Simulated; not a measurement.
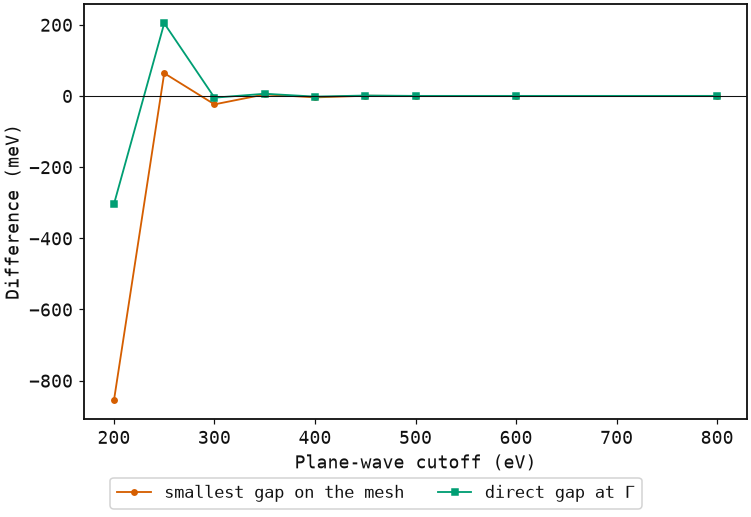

Gaps of diamond-type C, space group Fd-3m, 2 atoms in the primitive cell (cubic a = 3.567 Å) as the plane-wave cutoff is raised, all else fixed. The plot shows differences from the last run. Method: r2SCAN, built-in PAW, no spin polarisation, no spin-orbit coupling, 11×11×11 k mesh, Gaussian smearing of 0.05 eV.

**Which plane-wave cutoff is enough for 10 meV?**

The smallest gap on the mesh starts −856 meV from the last run and stays within 10 meV of it from 350 eV on. The direct gap at Γ starts −304 meV from the last run and stays within 10 meV of it from 300 eV on.

```csv
plane-wave cutoff,smallest gap on the mesh (eV),direct gap at Γ (eV)
200 eV,3.494,5.576
250 eV,4.413,6.084
300 eV,4.325,5.875
350 eV,4.353,5.886
400 eV,4.345,5.878
450 eV,4.349,5.881
500 eV,4.349,5.880
600 eV,4.349,5.880
800 eV,4.349,5.880
```

The PAW data sets were made with another functional. LDA, GGA and most meta-GGA functionals understate gaps. Diamond is metastable; the stable form of carbon is graphite.

Time and hardware: 9 timed runs behind this took 0.92 to 2.3 s of wall time each (median 1.5 s), on 2 threads of Intel Xeon at 2.5 GHz (Skylake/Cascade Lake). The hosts were shared, so the times are rough. The program was a development build.
